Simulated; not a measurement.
Cell and atoms:

```
CELL_PARAMETERS angstrom
3.62149 0.00000 0.00000
-1.81074 3.13630 0.00000
0.00000 0.00000 5.64650
ATOMIC_POSITIONS crystal
Zr 0.00000 0.00000 0.00000
S 0.33333 0.66667 0.25914
S 0.66667 0.33333 0.74086
```

> What crystal do these data define?

The solid is ZrS2. The structure has P-3m1 (No. 164) symmetry and a primitive hexagonal lattice. The arrangement is known as cadmium iodide (CdI₂, 1T) type. One cell contains 1 Zr, 2 S, 3 atoms in all. Each Zr has six S in an octahedral arrangement at 2.55 Å. S is coordinated by three Zr in a trigonal pyramidal arrangement at 2.55 Å. Some metal-metal contacts may not be counted. The contacts within bonding distance build ZrS2 layers parallel to (001).

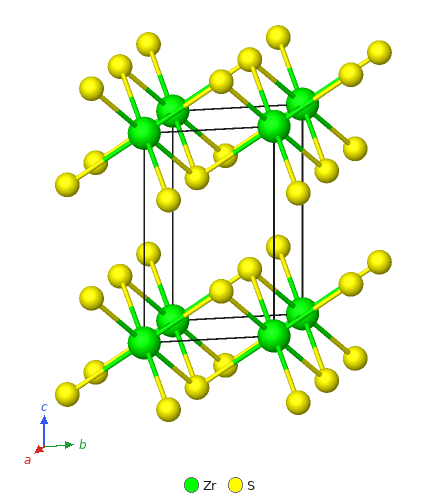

Shown here is a ball-and-stick view of the crystal, taken slightly off an axis. The conventional unit cell is drawn as a box. Bonds that leave the box are completed with the atoms at their other ends. Colours: zirconium green, sulfur yellow.

Starting structure: a structure as deposited in the Crystallography Open Database. Earlier steps of the study may have refined or changed the cell and positions. A calculation with the program used it as input.

The PBE+D3(BJ) phonon run behind this needed 3.2 min (wall time) on one thread of Intel Xeon Platinum 8488C (Sapphire Rapids), with a peak memory of 1.4 GiB. Launch command: `dft run input.yaml --threads 1 --pin off --max-ram 3072MiB --backend cpu --events-out ev --progress --plain --runs-dir out`. The host was shared, so the time is rough. The program was a development build.
